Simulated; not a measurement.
```
Mn Al As
1.0
    -4.04165   -7.00035    6.64117
     8.08331    0.00000    6.64117
    -4.04165    7.00035    6.64117
Mn Al As
1 23 24
Cartesian
  -2.0209 -1.1667 6.6628
  -4.0324 2.3215 6.6408
  -0.0069 -4.6517 6.6549
  2.0059 -1.1687 6.6408
  2.0375 -1.1684 13.2962
  -4.0359 -4.6529 6.6408
  -0.0097 2.3198 6.6549
  0.0025 2.3333 13.2878
  -2.0219 5.8358 6.6466
  4.0403 2.3314 6.6467
  -2.0209 -1.1667 13.2966
  6.0625 -1.1667 6.6491
  -0.0134 -2.3225 9.9847
  -2.0236 1.1497 9.9848
  2.0194 -5.8290 9.9639
  4.0307 -2.3353 9.9577
  -4.0255 -2.3273 9.9849
  -2.0230 -5.8285 9.9625
  2.0174 1.1622 9.9624
  -6.0569 1.1660 9.9624
  -0.0033 4.6634 9.9638
  -2.0170 1.1771 3.3165
  0.0047 -2.3345 16.6051
  -4.0346 4.6585 9.9576
  -2.0209 -1.1667 9.1379
  -4.0341 2.3243 9.1255
  -0.0024 -4.6564 9.1404
  2.0091 -1.1687 9.1254
  2.0312 -1.1699 15.7816
  -4.0375 -4.6557 9.1254
  -0.0079 2.3261 9.1405
  0.0032 2.3295 15.7706
  -2.0191 5.8384 9.1294
  4.0366 2.3326 9.1294
  -2.0208 -1.1667 15.7815
  6.0624 -1.1667 9.1300
  0.0090 -2.3319 12.4697
  -2.0267 1.1737 12.4696
  2.0243 -5.8310 12.4511
  4.0547 -2.3236 12.4315
  -4.0448 -2.3420 12.4696
  2.0166 1.1670 5.8083
  2.0227 1.1630 12.4494
  -6.0602 1.1702 12.4494
  -0.0040 4.6686 12.4512
  -2.0187 1.1505 5.7904
  4.0422 4.6627 12.4512
  -0.0152 -2.3271 5.7904
```

Spin-polarised.

Method: DFT PBE, scalar-relativistic, plane waves, PAW.

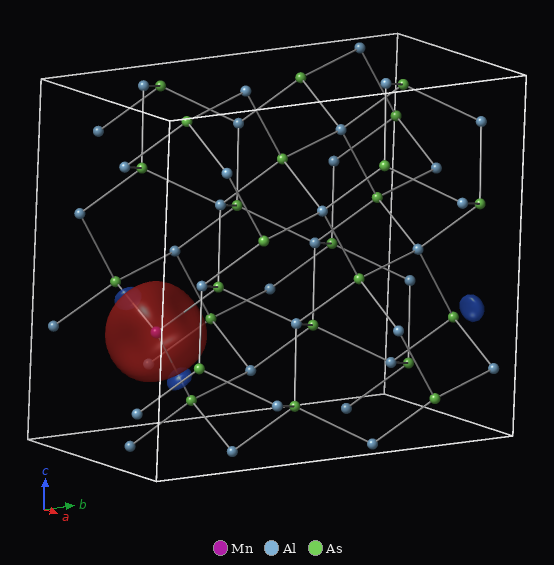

MnAl23As24 (cell with a defect). Isosurfaces of the magnetisation density (up minus down) at +0.03 (red) and −0.03 e/Å³ (blue), seen slightly off an axis. Sticks mark near contacts.

The density is the valence pseudo-density of a PAW calculation; it isn't the true density close to the nuclei.

**Where is the spin, and how is it ordered?**

The largest spin moments sit on Mn: +3.7 μB in one cell of 48 atoms: a single local moment. The cell of the calculation (48 atoms) carries 4.0 μB of net spin moment.

Timing: a run of the PBE relaxation behind this (48 atoms in its input) took 4.9 min (wall time) on 4 threads of Arm Neoverse V1, with a peak memory of 4.3 GiB. Command: `dft run input.yaml --threads 4 --pin off --max-ram 6144MiB --backend cpu --events-out ev --progress --plain --runs-dir out`. The host was shared, and the program was a development build.
